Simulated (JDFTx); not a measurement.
# Geometry relaxation of I (part 3 of 3)

I (Fmmm, 1 atom in the cell); Kohn-Sham DFT of a periodic cell, SCAN, SG15-PBE-1.2, no spin polarisation (JDFTx 1.7.0 (patched build)); cutoff 1088.45 eV, 3×3×3 k-mesh, fermi-dirac of 0.05 eV. The structure derives from a Materials Project entry. The settings are looser than a standard set-up, so the numbers are not reference values.

Geometry of the input (Å; fractional positions):
```
0.0000  2.3656  3.9098
2.1922  0.0000  3.9098
2.1922  2.3656  0.0000
I  0.0000  0.0000  0.0000
```

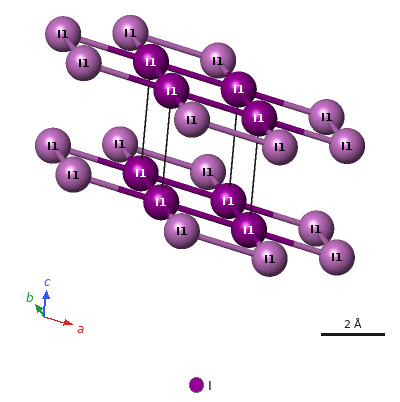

Figure 1. The geometry at step 8 of the log (ball-and-stick view of the reduced cell, seen slightly off an axis; neighbours outside the cell are drawn fainter; atoms are numbered from 1 in the order of the input).

### Trajectory as extended XYZ, continued
```
1
Lattice="0.0000 2.2094 3.9678 2.1888 0.0000 3.9678 2.1888 2.2094 0.0000" Properties=species:S:1:pos:R:3:forces:R:3 step=6 energy=-2694.44350
I     0.0000    0.0000    0.0000    0.0000   0.0000   0.0000
1
Lattice="0.0000 2.2050 3.9731 2.1990 0.0000 3.9731 2.1990 2.2050 0.0000" Properties=species:S:1:pos:R:3:forces:R:3 step=7 energy=-2694.44352
I     0.0000    0.0000    0.0000    0.0000   0.0000   0.0000
1
Lattice="0.0000 2.2011 3.9733 2.1959 0.0000 3.9733 2.1959 2.2011 0.0000" Properties=species:S:1:pos:R:3:forces:R:3 step=8 energy=-2694.44356
I     0.0000    0.0000    0.0000    0.0000   0.0000   0.0000
1
Lattice="0.0000 2.2016 3.9735 2.1970 0.0000 3.9735 2.1970 2.2016 0.0000" Properties=species:S:1:pos:R:3:forces:R:3 step=9 energy=-2694.44357
I     0.0000    0.0000    0.0000    0.0000   0.0000   0.0000
1
Lattice="0.0000 2.2015 3.9736 2.1973 0.0000 3.9736 2.1973 2.2015 0.0000" Properties=species:S:1:pos:R:3:forces:R:3 step=10 energy=-2694.44357
I     0.0000    0.0000    0.0000    0.0000   0.0000   0.0000
```

Timing: a run of the SCAN cell relaxation behind this took 10 min of wall time on one thread of Intel Xeon 6975P-C (Granite Rapids). Launch command: `jdftx -c 1 -i I.in -o I.out`. The host was shared with other jobs.
